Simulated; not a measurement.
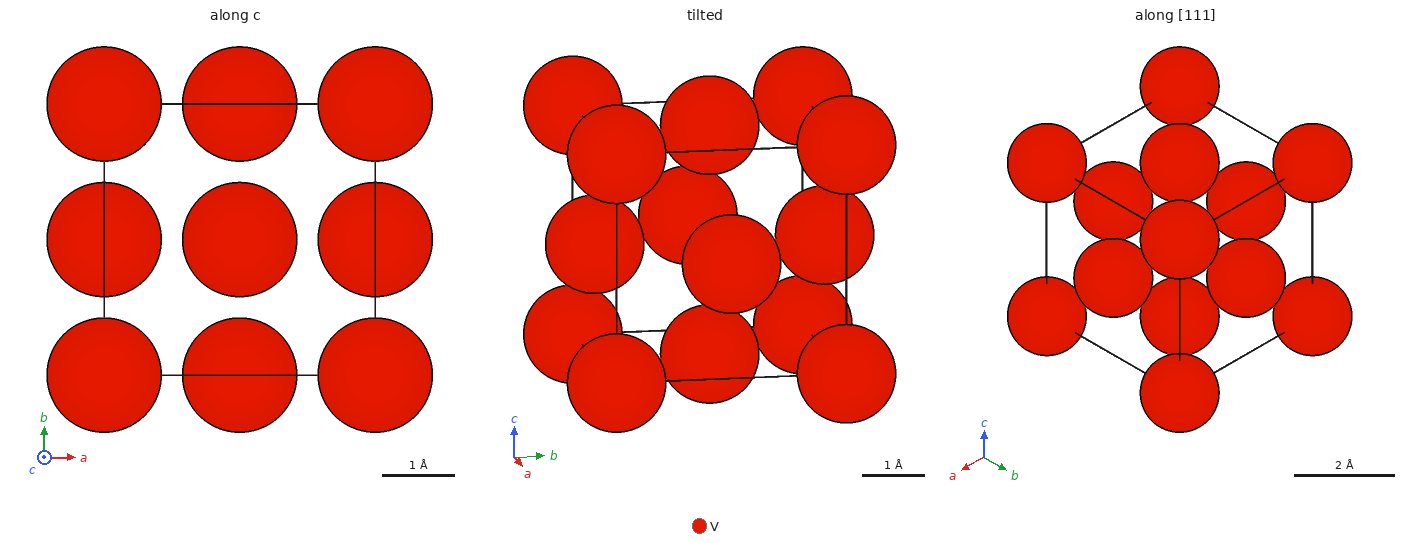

Spheres-only drawing of the structure, looking along the c axis, slightly off an axis and along [111]. The wireframe shows the conventional unit cell.

Question: Count the atoms in the cell.

Answer: 4 (vanadium), counting shared atoms by their share.

Question: To which lattice type does it belong?

Answer: Face-centred cubic.

Question: What is the Hermann-Mauguin symbol of the space group?

Answer: Fm-3m (No. 225), with V on 4a.

Question: To which structure type does it belong?

Answer: Face-centred cubic (Cu type).

Origin of the cell: a structure as deposited in the Crystallography Open Database. Earlier steps of the study may have refined or changed the cell and positions. It was the input of a calculation with the program.

Timing: the r2SCAN single point behind this took 3.5 s of wall time on one thread (processor not recorded). The program was a development build.
